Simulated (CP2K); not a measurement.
## Energy of CoH along an even scaling of the cell

System: CoH (Fm-3m, 2 atoms in the cell).
Method: Kohn-Sham DFT of a periodic cell, PBE, GTH-PBE with UZH-TZVP basis, spin-polarised (CP2K 2026.2).

The 6 runs differ only in the geometry, by an even scaling of the cell at fixed fractional positions. The structure derives from a Materials Project entry.

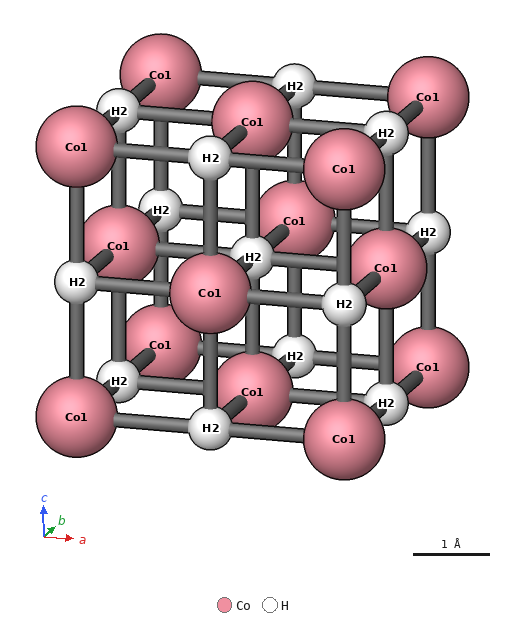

Figure 1. The structure of run 4 (ball-and-stick view of the cell 4 times as large as that of the calculation, set on its symmetry axes, seen slightly off an axis; atoms are numbered from 1 in the order of the input).

## Input of run 4
```
&GLOBAL
  PROJECT coh_eos
  RUN_TYPE ENERGY_FORCE
  PRINT_LEVEL LOW
&END GLOBAL
&FORCE_EVAL
  METHOD QS
  STRESS_TENSOR ANALYTICAL
  &DFT
    BASIS_SET_FILE_NAME BASIS_MOLOPT_UZH
    POTENTIAL_FILE_NAME POTENTIAL_UZH
    UKS T
    MULTIPLICITY 3
    WFN_RESTART_FILE_NAME previous-RESTART.kp
    &MGRID
      CUTOFF 850
      REL_CUTOFF 60
      NGRIDS 5
    &END MGRID
    &QS
      METHOD GPW
      EPS_DEFAULT 1.0E-10
    &END QS
    &KPOINTS
      SCHEME MONKHORST-PACK 12 12 12
      GAMMA_CENTERED T
      SYMMETRY T
      SYMMETRY_BACKEND SPGLIB
    &END KPOINTS
    &SCF
      SCF_GUESS RESTART
      EPS_SCF 1.0E-6
      MAX_SCF 150
      ADDED_MOS 13 15
      CHOLESKY OFF
      EPS_EIGVAL 1.0E-7
      &DIAGONALIZATION ON
        ALGORITHM STANDARD
      &END DIAGONALIZATION
      &MIXING ON
        METHOD BROYDEN_MIXING
        ALPHA 0.2
        BETA 1.5
        NBUFFER 10
      &END MIXING
      &SMEAR ON
        METHOD FERMI_DIRAC
        ELECTRONIC_TEMPERATURE [K] 580.226
      &END SMEAR
    &END SCF
    &XC
      &XC_FUNCTIONAL PBE
      &END XC_FUNCTIONAL
    &END XC
    &PRINT
      &KPOINTS ON
      &END KPOINTS
      &MULLIKEN ON
      &END MULLIKEN
      &MO ON
        ENERGIES T
        OCCUPATION_NUMBERS T
        &EACH
          QS_SCF 0
        &END EACH
        ADD_LAST NUMERIC
      &END MO
    &END PRINT
  &END DFT
  &SUBSYS
    &CELL
      A 2.6236024876 0.0000000000 0.0000000000
      B 1.3118012438 2.2721064037 0.0000000000
      C 1.3118012438 0.7573688012 2.1421624608
      PERIODIC XYZ
    &END CELL
    &COORD
      Co  0.0000000000 0.0000000000 0.0000000000
      H   2.6236024876 1.5147376025 1.0710812304
    &END COORD
    &KIND Co
      BASIS_SET TZVP-MOLOPT-PBE-GTH-q17
      POTENTIAL GTH-PBE-q17
      MAGNETIZATION 2.0
    &END KIND
    &KIND H
      BASIS_SET TZVP-MOLOPT-PBE-GTH-q1
      POTENTIAL GTH-PBE-q1
    &END KIND
    &PRINT
      &ATOMIC_COORDINATES ON
      &END ATOMIC_COORDINATES
      &CELL ON
      &END CELL
    &END PRINT
  &END SUBSYS
  &PRINT
    &FORCES ON
    &END FORCES
    &STRESS_TENSOR ON
    &END STRESS_TENSOR
  &END PRINT
&END FORCE_EVAL
```

Command:
```bash
OMP_NUM_THREADS=1 cp2k.psmp -i coh_eos.inp -o coh_eos.out
```

Lattice vectors (Å) and fractional positions of run 4:
```
   2.623602    0.000000    0.000000
   1.311801    2.272106    0.000000
   1.311801    0.757369    2.142162
Co  0.000000  0.000000  0.000000
H   0.500000  0.500000  0.500000
```

Run 2 differs from it as follows:
```diff
-      A 2.6236024876 0.0000000000 0.0000000000
-      B 1.3118012438 2.2721064037 0.0000000000
-      C 1.3118012438 0.7573688012 2.1421624608
+      A 2.5711162968 0.0000000000 0.0000000000
+      B 1.2855581484 2.2266520291 0.0000000000
+      C 1.2855581484 0.7422173430 2.0993076655
-      H   2.6236024876 1.5147376025 1.0710812304
+      H   2.5711162968 1.4844346860 1.0496538328
```

## Results, with one run withheld

| run | volume per atom (Å³) | free energy per atom, from the lowest run given (meV) | pressure (GPa) |
| --- | --- | --- | --- |
| 1 | 5.884 | 29.02 | 20.31 |
| 2 | 6.009 | ? | ? |
| 3 | 6.134 | 6.52 | 8.91 |
| 4 | 6.385 | 0.00 | −0.16 |
| 5 | 6.510 | 1.61 | −3.86 |
| 6 | 6.635 | 5.90 | −7.05 |

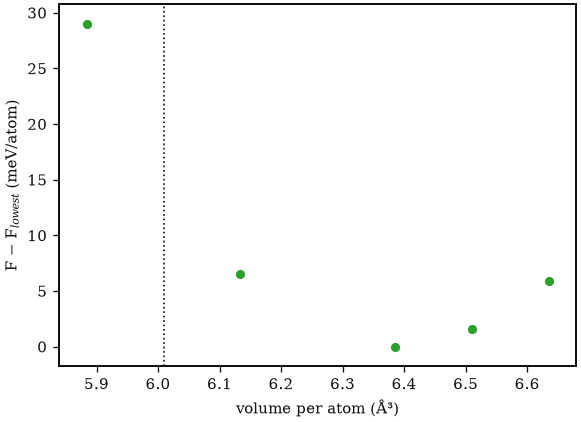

Figure 2. Free energy per atom of the runs given; the dotted line marks run 2.

Estimate the energy of run 2 from the others.

A cubic polynomial in V^(−2/3) (the Birch–Murnaghan form), fitted to the 5 runs given, misses them by at most 0.01 meV per atom. With x = V^(−2/3) − 0.29317 Å⁻², it reads F = 0.65775 + 532.73 x + 1.0922e+05 x² + 2.901e+05 x³ (meV per atom). At run 2 it gives 15.51 meV per atom, and the run itself gives 15.55. The slope of the fit gives a pressure −dF/dV of 14.30 GPa there, and the run prints 14.29 GPa. The fit has its minimum at 6.380 Å³ per atom, where V d²F/dV² gives 202 GPa: the bulk modulus at this level, since symmetry fixes the shape and the positions.

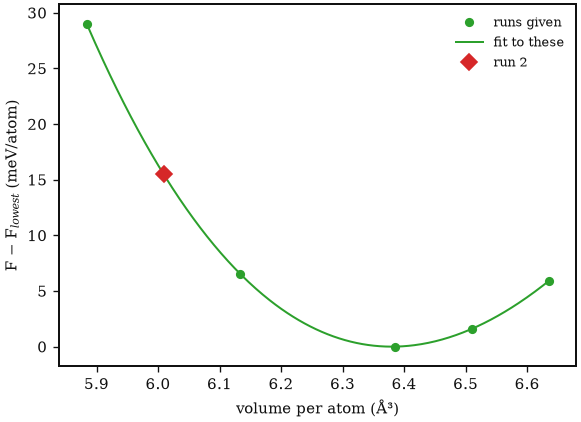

Figure 3. The fit and the withheld run.

## Some lines of the output (run 2)
```
[...]
 CELL| Volume [angstrom^3]:                                            12.018497
 CELL_REF| Volume [angstrom^3]:                                        12.018497
                        Smear method:                                FERMI_DIRAC
  Step     Update method      Time    Convergence         Total energy    Change
  Fermi energy:                                                 0.52359491501469
  Total energy:                                              -145.94724076883818
  Total energy (extrapolated to T->0):                       -145.94707853904094
 MO| E(Fermi):            0.523595 a.u.         14.247742 eV
```

Time and hardware: 6 timed runs behind this (PBE single point; inputs of 2 atoms) took 8.6 to 16 min of wall time each (median 9.1 min), on one thread of Arm Neoverse N1. The hosts were shared with other jobs.
